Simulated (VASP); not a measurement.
System: CsCl-type KF, space group Pm-3m, 2 atoms in the cell. The cell is scaled uniformly. VASP; PBE, VASP PAW PBE potentials, release 64 (K_sv, F), no spin polarisation, no spin-orbit coupling, 8×8×8 k mesh, 520 eV cutoff, Gaussian smearing of 0.02 eV.

At 17.51 Å³/atom the lowest conduction levels at the points plotted lie 6.18 eV (Γ), 8.43 eV (M), 9.26 eV (X) and 10.37 eV (R) above the valence top at M.

How does each level move from 16.10 Å³/atom to 17.58 Å³/atom?

Γ falls by 0.63 eV, M falls by 0.24 eV, X falls by 0.18 eV and R falls by 0.42 eV. Straight lines against ln V have slopes of −7.2 eV at Γ, −2.7 eV at M, −2.1 eV at X and −4.8 eV at R. The lowest is the one at Γ, over the whole range, so among these points the gap stays indirect.

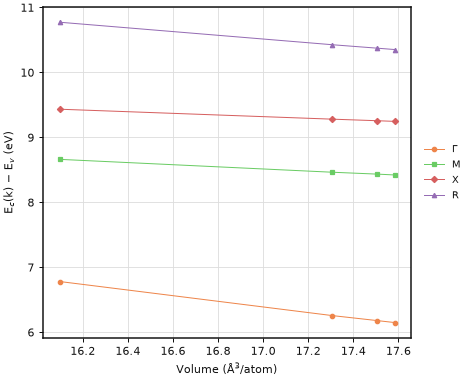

Lowest conduction level at each named k point, counted from the valence-band top at M.

| volume | Γ (eV) | M (eV) | X (eV) | R (eV) | pressure (GPa) |
| --- | --- | --- | --- | --- | --- |
| 16.10 Å³/atom | 6.78 | 8.66 | 9.43 | 10.77 | 2.9 |
| 17.31 Å³/atom | 6.26 | 8.46 | 9.28 | 10.43 | 0.0 |
| 17.51 Å³/atom | 6.18 | 8.43 | 9.26 | 10.37 | −0.4 |
| 17.58 Å³/atom | 6.15 | 8.42 | 9.25 | 10.35 | −0.5 |

LDA, GGA and most meta-GGA functionals understate gaps. The usual form of KF is rocksalt. The cell was derived from a database entry in an earlier step, so it needn't be the measured one.

Timing: 4 timed runs behind this (PBE single point; inputs of 2 atoms) took 11 to 14 s of wall time each, on one MPI rank of Intel Xeon Platinum 8488C (Sapphire Rapids). Launch command: `mpirun -np 1 vasp_std > vasp.out`. The hosts were shared with other jobs, which can slow a run.
